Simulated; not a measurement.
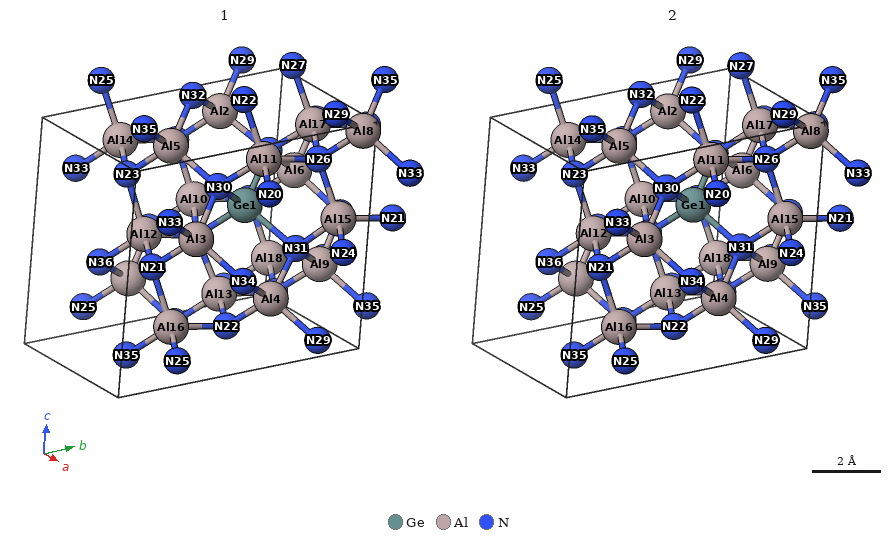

Two geometries of a defect cell of composition Al$_{17}$GeN$_{18}$, drawn at one scale. One is the start of a relaxation, the other its converged end. A ball-and-stick model of the cell of the calculation (origin shifted), seen slightly off an axis.

Computed with DFT PBE, scalar-relativistic, plane waves, PAW. Settings: plane-wave cutoff 420 eV; k-point mesh 2 × 2 × 2; occupations gaussian; smearing width 0.02 eV; mesh shifted by (0.5, 0.5, 0.5); collinear spin; atoms relaxed in a fixed cell; force threshold 0.03 eV/Å; at most 40 steps.

Which geometry has the lower energy?

Answer. Structure 1 is the relaxed one. The largest move is that of an N atom, 0.19 Å along [−1 −1 −1]. Largest moves by element: N 0.19 Å, Al 0.05 Å, Ge 0.02 Å. The cell stays as it was. Some distances before and after: Ge–N 1.915 → 2.078 Å, Ge–N 1.902 → 2.014 Å, Al–N 1.902 → 1.882 Å, Al–N 1.915 → 1.894 Å. Bond angles that change, for instance: N–Al–N 108.2° → 103.7°, Ge–N–Al 108.2° → 103.8°, Al–N–Al 110.7° → 114.5°. Over 7 geometry steps the energy falls by 0.312 eV per cell of the calculation. The largest force component goes from 0.82 to 0.014 eV/Å. The run may lie on a higher electronic state than the lowest, so the end point isn't shown to be the ground-state structure.

Limits of the set-up: the periodic images lie only 7.4 Å apart, so the values are limited by the cell's size.

Time and hardware: the PBE relaxation behind this (36 atoms in its input) needed 80 s (wall time) on 8 threads of Arm Neoverse V1, with a peak memory of 1.4 GiB. The command was `dft run input.yaml --threads 8 --pin off --max-ram 16384MiB --backend cpu --events-out ev --progress --plain --runs-dir out`. The host was shared, and the program was a development build.
